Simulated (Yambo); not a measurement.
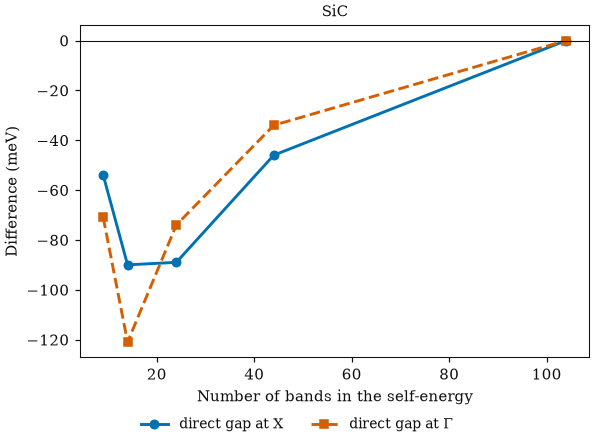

G0W0 gaps of zincblende SiC, space group F-43m (No. 216), 2 atoms in the primitive cell, cell stretched (cubic a = 4.415 Å) as the number of bands in the self-energy is raised, all else fixed. The plot shows differences from the last run. The smallest gap over the k points of the last run is less than these: 2.16 eV. Method: PBEsol, PseudoDojo 0.4.1 SR PBEsol standard, no spin polarisation, no spin-orbit coupling, 6×6×6 k mesh, 1116 eV cutoff, fixed occupations (Yambo 5.3.0); in the last run, G0W0 with frequency dependence of W plasmon pole, bands in the response 104, bands in the self-energy 104, cutoff of the response matrix 12 Ry and cutoff of exchange and Vxc 82 Ry.

**Which number of bands in the self-energy is enough for 10 meV?**

The direct gap at X starts −54 meV from the last run and still moves by 46 meV in the last step, from 44 to 104. The direct gap at Γ starts −71 meV from the last run and still moves by 34 meV in the last step, from 44 to 104. This holds at the response cutoff of these runs; a larger one needs more bands. The approach isn't monotonic.

| number of bands in the self-energy | direct gap at X (eV) | direct gap at Γ (eV) |
| --- | --- | --- |
| 9 | 5.499 | 6.612 |
| 14 | 5.463 | 6.562 |
| 24 | 5.464 | 6.609 |
| 44 | 5.507 | 6.649 |
| 104 | 5.553 | 6.683 |

The settings that aren't varied aren't converged either.

Time and hardware: 5 timed runs behind this (inputs of 2 atoms) took 8.4 s to 4.2 min of wall time each (median 18 s), on one thread of Arm Neoverse V1. The hosts were shared with other jobs, which can slow a run. The ground-state runs before Yambo's aren't counted.
